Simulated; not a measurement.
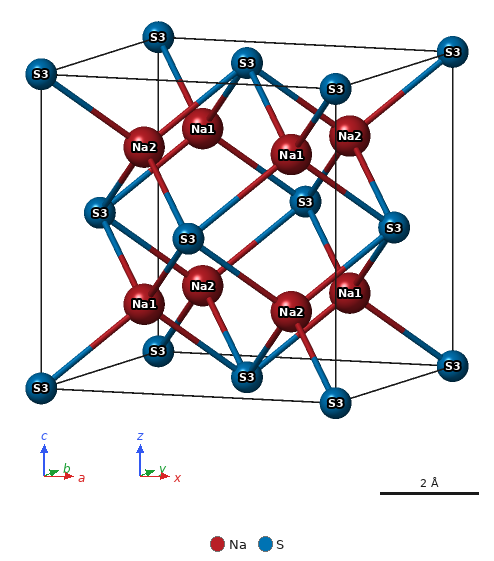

A scan of solid Na$_{2}$S (Fm-3m): the ratio of the cell's length along [111] to its lengths across, counted as 1 for the reference, is changed at fixed volume (a trigonal path), with the atoms kept at their fractional coordinates. x, y and z are the Cartesian axes of the input. The picture shows the reference cell. Style: ball-and-stick. Shown: the conventional cell (4 times the calculation's cell), slightly off an axis. Lengths and directions refer to the drawn axes.

The calculation used DFT PBEsol, scalar-relativistic, plane waves, PAW. (plane-wave cutoff 420 eV; k-point mesh 8 × 8 × 8; occupations gaussian; smearing width 0.05 eV; no spin polarisation). Energies (free energies at the smearing named) are counted from the cell as listed in its source, which wasn't relaxed.

```xyz
3
Lattice="0.0000 3.2630 3.2630 3.2630 0.0000 3.2630 3.2630 3.2630 0.0000" Properties=species:S:1:pos:R:3 pbc="T T T"
Na    1.6315    1.6315    1.6315
Na    4.8945    4.8945    4.8945
S     0.0000    0.0000    0.0000
```

### Give the energy at each point (the relative ratio: 0.50, 0.60, 0.71, 0.85, 0.93, 1.00, 1.08, 1.20, 1.41, 1.70, 2.00).

```csv
axial ratio over its reference value,energy change (meV/atom)
0.50,2759
0.60,1122
0.71,380
0.85,64
0.93,11
1.00,0
1.08,10
1.20,52
1.41,164
1.70,355
2.00,538
```

Of the computed points the lowest is at the relative ratio 1.00, 0 meV/atom. The end points stand at 2759 meV/atom (0.50) and 538 meV/atom (2.00). The distortion takes the space group from Fm-3m to R-3m. At the relative ratio 2.00 the cell of the drawing goes a 6.526 → 7.325 Å, b 6.526 → 7.325 Å, c 6.526 → 7.325 Å, α 90.0° → 60.0°, β 90.0° → 60.0°, γ 90.0° → 60.0°. The band gap on the mesh, 2.39 eV in the reference, closes at 1.70, 2.00.

The computed profile:

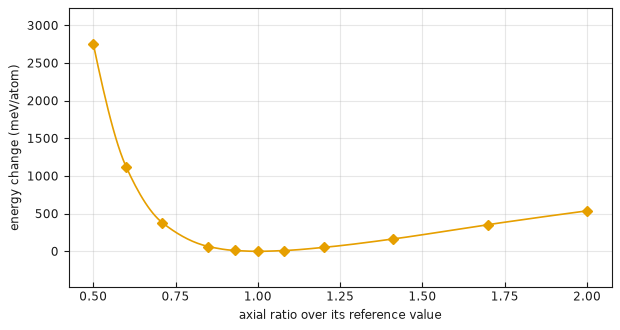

Time and hardware: 11 of the runs behind this (PBEsol single point; inputs of 3 atoms) took 2.1 to 3.6 s of wall time each (median 3.1 s), on one thread of Arm Neoverse V2. Launch command: `dft run input.yaml --threads 1 --pin off --max-ram 2560MiB --backend cpu --events-out ev --progress --plain --runs-dir out`. The hosts were shared, so the times are rough. The program was a development build.
